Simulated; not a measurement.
Run report: SrMn₂As₂, single-point calculation (part 2 of 2)

Continued. System: SrMn₂As₂ (P-3m1, 5 atoms in the cell). Method: DFT r2SCAN, scalar-relativistic, plane waves, PAW, spin-polarised; cutoff 500 eV, 8×8×4 k-mesh, Gaussian smearing of 0.05 eV, collinear spins. The structure derives from a Materials Project entry. It belongs to a series of runs on one base structure; here: antiferromagnetic in the cell, signs +-.

Output, continued:
```
  k-point 1 ↑: bands = ["-76.1711", "-70.2507", "-43.6685", "-43.6685", "-43.6041", "-37.7829", "-37.7239", "-37.7239", "-27.3716", "-26.1958", "-26.1946", "-26.1946", "-26.1929", "-26.1929", "-26.1828", "-26.1807", "-26.1807", "-26.1805", "-26.1805", "-8.8559", "-8.7408", "-8.7408", "-2.2979", "-1.6224", "4.8006", "4.9867", "4.9867", "5.6053", "5.6148", "5.6148", "7.3757", "7.3757", "8.0406", "9.2886", "9.2886", "10.8905", "10.8905", "10.9390", "11.7777", "12.3069", "12.3069", "12.5166", "12.9503", "13.1488", "13.1488", "14.2667", "14.2667"]
  k-point 2 ↑: bands = ["-76.1711", "-70.2507", "-43.6685", "-43.6685", "-43.6041", "-37.7828", "-37.7239", "-37.7239", "-27.3716", "-26.1958", "-26.1946", "-26.1946", "-26.1929", "-26.1929", "-26.1828", "-26.1806", "-26.1806", "-26.1805", "-26.1805", "-8.8569", "-8.7408", "-8.7408", "-2.1125", "-1.8392", "4.8666", "4.9829", "4.9829", "5.6125", "5.6125", "5.8346", "7.4239", "7.4239", "7.5179", "9.1899", "9.1899", "10.9374", "10.9374", "11.0921", "11.8657", "12.1355", "12.1355", "12.5161", "13.3002", "13.3002", "13.8291", "14.8104", "14.8104"]
  k-point 34 ↓: bands = ["-76.1711", "-70.2507", "-43.6690", "-43.6688", "-43.6041", "-37.7827", "-37.7247", "-37.7244", "-27.3632", "-26.1956", "-26.1948", "-26.1945", "-26.1932", "-26.1921", "-26.1825", "-26.1806", "-26.1805", "-26.1804", "-26.1801", "-8.8859", "-8.8355", "-8.7889", "-1.4822", "-1.3474", "4.7122", "4.8925", "5.1814", "5.4655", "5.6941", "5.7985", "6.2643", "6.3840", "6.9700", "7.4417", "7.7887", "10.5089", "10.6748", "10.9675", "11.3647", "11.6921", "12.7556", "13.1692", "14.0725", "14.4188", "15.0349", "15.2620", "15.9076"]
--- Löwdin populations: 5 sites ---
  site symbol       q [e]    m [muB]
     0     As     16.4768    -0.0470
     1     As     16.4768     0.0470
     2     Mn     14.0263     4.5146
     3     Mn     14.0263    -4.5146
     4     Sr      8.4179    -0.0000
  spilling = 0.008225 (of n_electrons = 70.000000)
```

File populations.tsv:
```
# site	symbol	l	j	q_up	q_dn
# orbitals = lowdin
# n_electrons = 70.000000
# spilling = 0.008225
0	As	0_4S	-	0.874341	0.887246
0	As	1_4P	-	2.341243	2.375115
0	As	2_3D	-	4.999344	4.999522
1	As	0_4S	-	0.887246	0.874341
1	As	1_4P	-	2.375115	2.341243
1	As	2_3D	-	4.999522	4.999344
2	Mn	0_3S	-	0.999474	0.999627
2	Mn	0_4S	-	0.347466	0.252565
2	Mn	1_3P	-	2.999101	2.998479
2	Mn	2_3D	-	4.924415	0.505208
3	Mn	0_3S	-	0.999627	0.999474
3	Mn	0_4S	-	0.252565	0.347466
3	Mn	1_3P	-	2.998479	2.999101
3	Mn	2_3D	-	0.505208	4.924415
4	Sr	0_4S	-	0.989691	0.989691
4	Sr	0_5S	-	0.224746	0.224746
4	Sr	1_4P	-	2.994538	2.994538
```

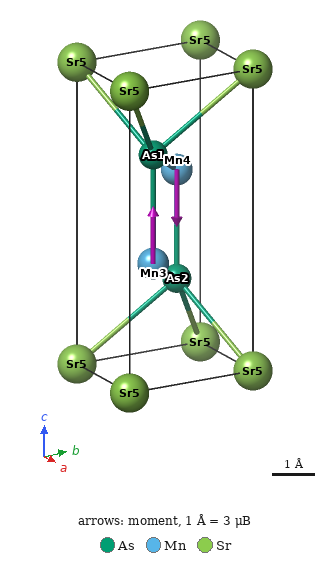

Fig. 1: Magnetic moments of the sites as pink arrows (ball-and-stick view of the cell of the calculation, seen slightly off an axis; atoms are numbered from 1 in the order of the input); small moments hardly show. The run is collinear, so the axis drawn is arbitrary. Site moments: Mn4 (−4.23 μB); Mn3 (4.23 μB). They are counted near the atoms and needn't add up to the moment of the cell.

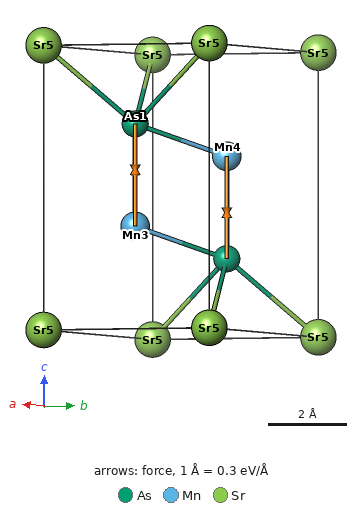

Fig. 2: Forces on the atoms as orange arrows (ball-and-stick view of the cell of the calculation, seen at an oblique angle; atoms are numbered from 1 in the order of the input). The largest act on Mn3, Mn4 (0.47 eV/Å); As1, As2 (0.39 eV/Å). The geometry is not a stationary point of this energy.

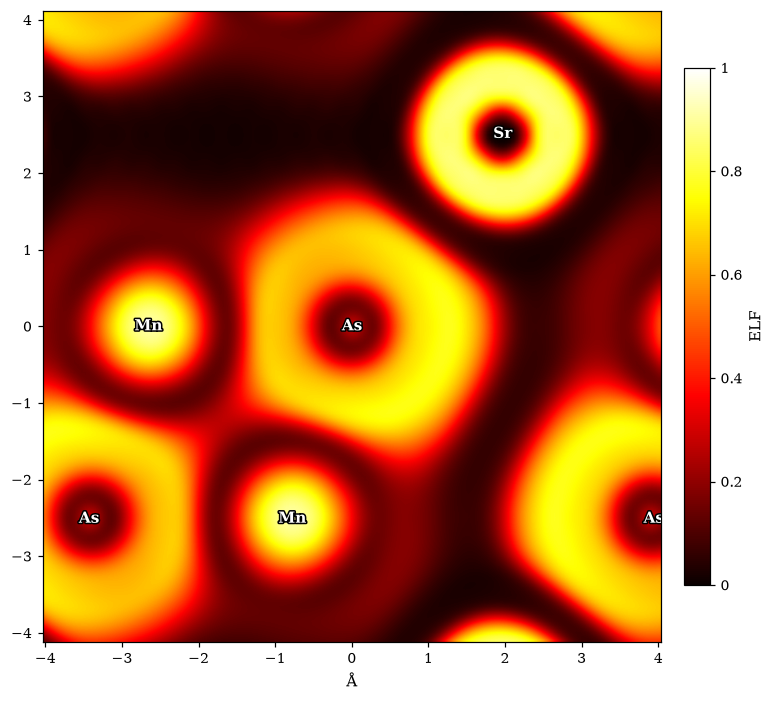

Fig. 3: ELF on the (110) plane of the conventional cell of the magnetic structure. The section cuts through As, Mn and Sr sites. Mn–As (2.63 Å): the ELF is about 0.55 at the midpoint. The strong features right at Mn and Sr lie inside the PAW spheres (semicore, d or f shells) and say nothing about bonding. In a PAW calculation such maps are meaningful between the atoms, not at the nuclei.

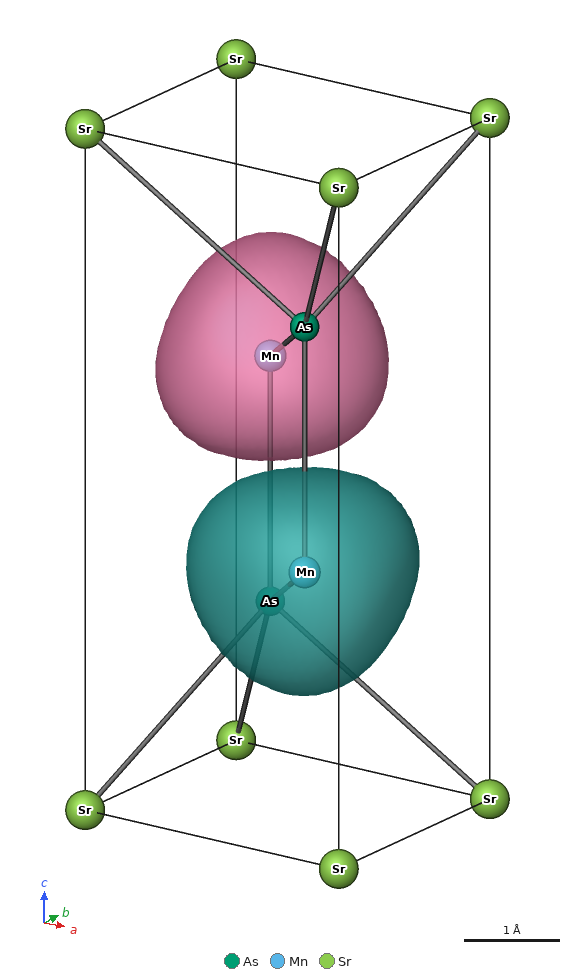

Fig. 4: Isosurfaces of the spin density (up minus down) at +0.06 (teal) and −0.06 e/Å³ (pink), seen slightly off an axis. Sticks mark near contacts. The outline is the cell set on symmetry axes of the magnetic structure. The cell of the calculation (5 atoms) carries 0.0 μB net.

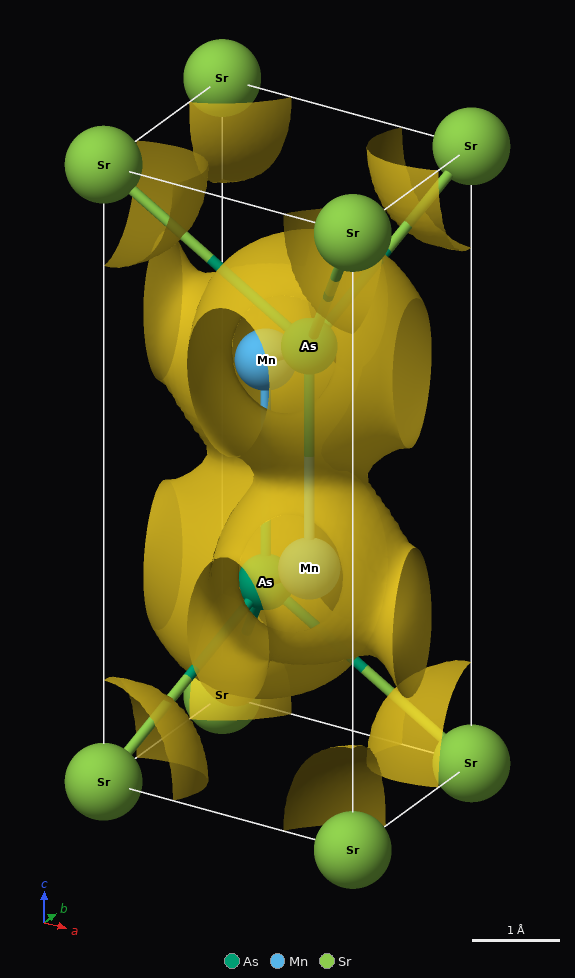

Fig. 5: Isosurface of the valence electron density at 0.2 e/Å³ (yellow), seen slightly off an axis. Sticks mark near contacts. The outline is the cell set on symmetry axes of the magnetic structure. At this value the density is joined into sheets; it holds about 90 % of the electrons treated as valence (semicore included). It is pinched off along the Sr–As (3.19 Å) contacts. On the grid the lowest density along these lines, outside the cores, is 0.32 e/Å³ (Mn–As, 2.63 Å) and 0.13 e/Å³ (Sr–As, 3.19 Å).

This output came from the following input.

Input file:
```yaml
crystal:
  lattice:
    - [4.3496312171, 0.0, 0.0]
    - [-2.1748156086, 3.7668911311, 0.0]
    - [0.0, 0.0, 7.3690893136]
  atoms:
    - { symbol: As, position: [0.6666666667, 0.3333333333, 0.7328374706] }
    - { symbol: As, position: [0.3333333333, 0.6666666667, 0.2671625294] }
    - { symbol: Mn, position: [0.6666666667, 0.3333333333, 0.3725880494], spin: 3.5 }
    - { symbol: Mn, position: [0.3333333333, 0.6666666667, 0.6274119506], spin: -3.5 }
    - { symbol: Sr, position: [0.0, 0.0, 0.0] }
basis:
  ecutwfc: 500
  ecutrho_ratio: 4
kpoints:
  mp_grid: { grid: [8, 8, 4] }
hamiltonian:
  xc: r2scan
scf:
  occupations: { method: gaussian, width: 0.05 }
output:
  forces: true
  stress: true
  eigenvalues: true
  populations: true
  write_density: true
  write_potential: true
  elf: true
  volumetric_format: npy
magnetization:
  spin_polarized: true
```

Command:
```bash
dft run input.yaml --threads 4 --pin off --max-ram 7168MiB --backend cpu --events-out ev --progress --plain --runs-dir out
```

Results in brief:

| quantity | value |
| --- | --- |
| outcome | converged |
| space group (tolerance 0.01 Å) | P-3m1 (164) |
| electrons treated | 70 |
| free energy | −21096.8422 eV |
| Fermi energy | 9.638 eV |
| gap on the k-point mesh | 0.50 eV |
| net moment of the cell | 0.00 μB |
| integrated absolute moment | 9.43 μB |
| pressure | −2.19 GPa |
| largest force (length of the vector) | 0.472 eV/Å |
| hardware | 4 threads of Arm Neoverse V1, 24 GiB of memory available, shared host |
| wall time | 50 s (CPU time 3.3 min) |
| peak memory | 0.9 GiB |

Warnings of the run: no lower state was ruled out.
